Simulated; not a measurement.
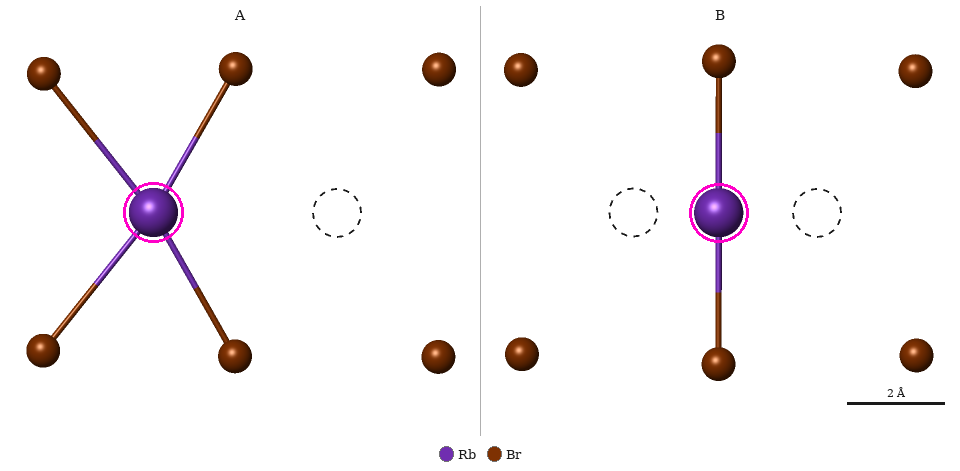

A vacancy jump of rubidium in RbBr (Pm-3m phase), in a cell of charge −1 (on a uniform background) with 23 atoms, whose images lie 10.0 Å apart. One frame is the relaxed vacancy; in the other the neighbouring Rb atom (ringed) was set half-way along its jump of 4.07 Å and all atoms were relaxed in the symmetry of that start. Dashed circles mark empty sites. The picture is a ball-and-stick view of the slice 3.8 Å thick through the jump, out to 5.2 Å from its middle, seen across the jump.

The calculation used an electronic-structure code, DFT PBEsol, scalar-relativistic, plane waves, PAW. Set-up: plane-wave cutoff 420 eV; k-point mesh 2 × 2 × 2; occupations gaussian; smearing width 0.05 eV; no spin polarisation; atoms relaxed in a fixed cell; force threshold 0.02 eV/Å.

> What does the half-way point cost?

Frame B is the half-way start after relaxation. It lies 0.40 eV above the relaxed vacancy. The atom stays half-way, on the straight line. The symmetry of the start was kept and can hold it there, so for a path with one hump at the middle this is the barrier or an upper bound to it. There it has 4 Br as nearest neighbours, the closest at 3.15 Å. The gap on the mesh is 4.04 eV with the relaxed vacancy and 3.92 eV half-way.

Limits of the set-up: the cell is charged, on a uniform background, and energies carry no finite-size correction.

Of two of the runs behind this (PBEsol relaxation; inputs of 23 atoms), the shorter took 81 s of wall time and the longer 2 min, on 4 threads of Arm Neoverse N1. Launch command: `dft run input.yaml --threads 4 --pin off --max-ram 9216MiB --backend cpu --events-out ev --progress --plain --runs-dir out`. The hosts were shared with other jobs. The program was a development build.
